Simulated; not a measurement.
CHF3Li (charge +1): single-point calculation

System: CHF3Li, charge +1.
Method: RKS PBE0-D4/def2-TZVPPD.

The geometry is a complex of two molecules. The geometry comes from this level: PBE0-D4/def2-TZVP.

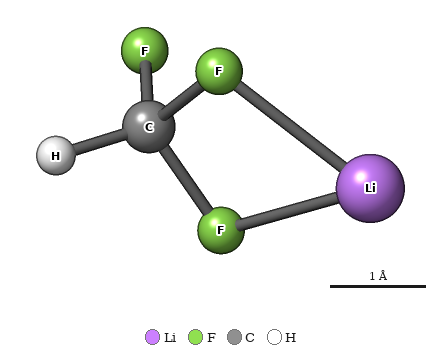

*The input geometry (ball-and-stick view, seen at a tilt). Sticks mark near contacts.*

Bond lengths as drawn: C–F 1.29 to 1.37 Å, C–H 1.09 Å and F–Li 2.02 Å.

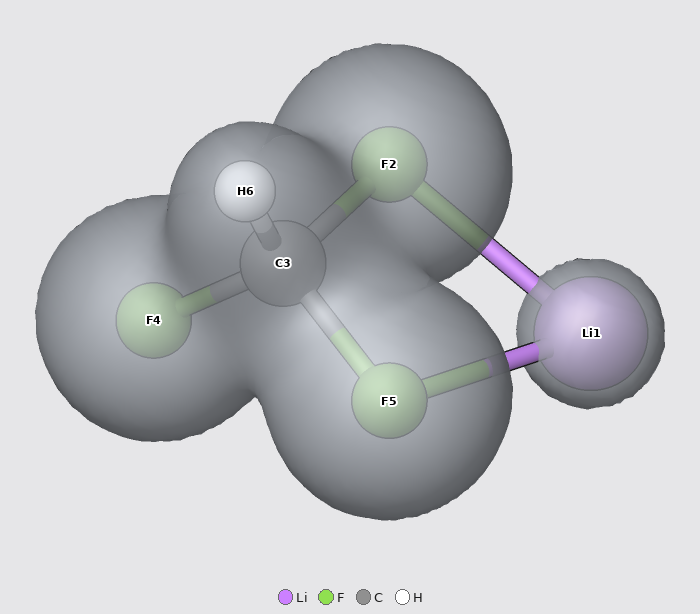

*Isosurface of the electron density at 0.3 e/Å³ (grey), seen at a tilt.*

At this value the surface falls into two separate pieces. It is pinched off along the Li–F (2.02 Å) contacts. On the grid the lowest density along these lines, outside the cores, is 2.2 e/Å³ (C–F, 1.29 Å), 0.19 e/Å³ (Li–F, 2.02 Å), 2.1 e/Å³ (C–H, 1.09 Å) and 1.8 e/Å³ (C–F, 1.37 Å).

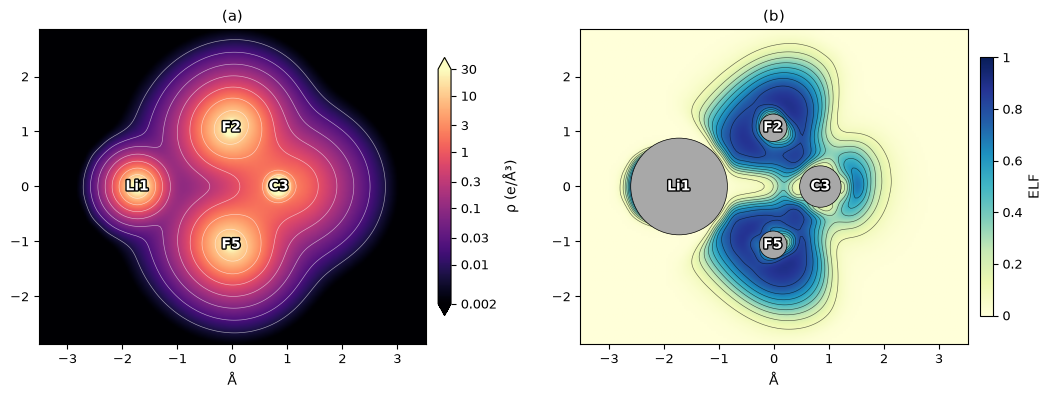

*(a) electron density; (b) electron localisation function on the plane of atoms Li1, F2 and C3. Grey discs, where drawn, cover atomic cores.*

C–F (1.37 Å): ρ at the midpoint is about 2.2 e/Å³, with its minimum of 1.8 e/Å³ about 0.5 Å from C; the ELF peaks at about 0.85 between the atoms, which marks a shared but strongly polarised pair.

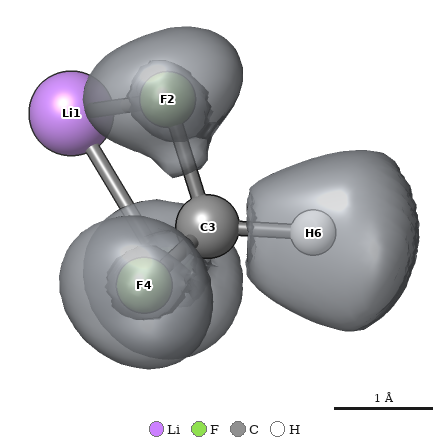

*Isosurface of the ELF at 0.75 (grey), seen at an oblique angle. Only the valence region is drawn (cores and ρ < 0.01 e/Å³ removed).*

Li–F (2.02 Å): the ELF peaks at about 0.85 in the valence shell of F, 0.5 Å from its nucleus, and is about 0.40 at the midpoint.

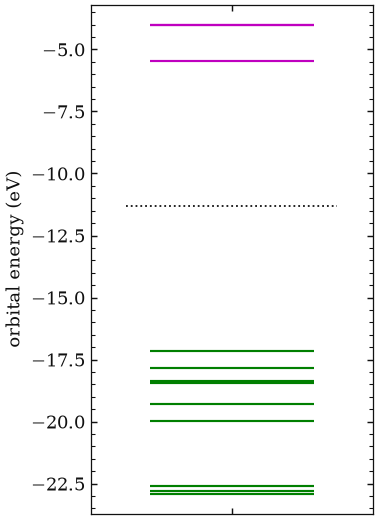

*Orbital energies near the frontier; the dotted line parts filled from empty levels, and levels within 0.02 eV of each other stand side by side.*

Highest filled −17.17 eV, lowest empty −5.45 eV, 11.72 eV apart.

The input and output of the run follow.

Input
```yaml
crystal:
  periodic: [false, false, false]
  atoms:
    - {symbol: Li, position_ang: [0.248386, 0.263581, -2.034923]}
    - {symbol: F, position_ang: [-0.729836, 0.785386, -0.349440]}
    - {symbol: C, position_ang: [-0.038680, -0.037075, 0.501160]}
    - {symbol: F, position_ang: [-0.817205, -0.992342, 0.890153]}
    - {symbol: F, position_ang: [0.928307, -0.554190, -0.320529]}
    - {symbol: H, position_ang: [0.409029, 0.534640, 1.313481]}
basis:
  gaussian: {orbitals: "def2-TZVPPD.json"}
total_charge: 1
hamiltonian: {xc: pbe0, dispersion: d4}
output: {orbitals: {seedname: orbitals}}
```

Launch command:
```bash
dft run in.yaml --threads 4 --pin off --events-out ev --progress --plain --max-ram 9574MiB
```

Output
```
Functional definition: PBE0
  name "PBE0"
  cite "Adamo & Barone, J. Chem. Phys. 110, 6158 (1999) doi:10.1063/1.478522"
  cite "Perdew, Burke & Ernzerhof, Phys. Rev. Lett. 77, 3865 (1996) doi:10.1103/PhysRevLett.77.3865"
  parent pbe
  parameter a = 0.25
  parameter kappa = 0.804
  parameter beta = 0.06672455060314922
  exchange = (1 - a)*pbe_x(kappa = kappa, mu = beta*pi^2/3) + a*exact_x
  correlation = pbe_c(beta = beta)
980 factors; their error is unknown
mean field evaluation 1: about -9390.4855 eV, gradient 7.5e1 eV
mean field evaluation 2: about -9386.0371 eV, gradient 9.6e1 eV
mean field evaluation 4: about -9397.7093 eV, gradient 1.7e0 eV
mean field evaluation 8: about -9397.7143 eV, gradient 1.6e-2 eV
mean field -9397.73379107 eV, -345.3603468092 hartree, gradient 7.7e-5 eV, S^2 0.000000; 0 other end points of the search recorded, 0 dependent functions left out
reference -9397.73382679 eV, -345.3603481216 hartree; 18, 18 occupied and 178, 178 virtual orbitals, 980 factors
Total energy: -9397.78040975 eV, -345.3620600140 hartree
```

Summary

```json
{"quantity": "outcome", "value": "converged"}
{"quantity": "total energy", "value": "−9397.7804 eV"}
{"quantity": "mean-field energy", "value": "−9397.7338 eV"}
{"quantity": "dispersion energy", "value": "−0.0466 eV"}
{"quantity": "SCF solution under orbital rotations", "value": "stable"}
{"quantity": "HOMO", "value": "−17.17 eV"}
{"quantity": "LUMO", "value": "−5.45 eV"}
{"quantity": "hardware", "value": "4 threads of Intel Xeon @ 2.50GHz, 15 GiB of memory available, shared host"}
{"quantity": "wall time", "value": "1.4 s (CPU time 5 s)"}
{"quantity": "peak memory", "value": "0.41 GiB"}
```
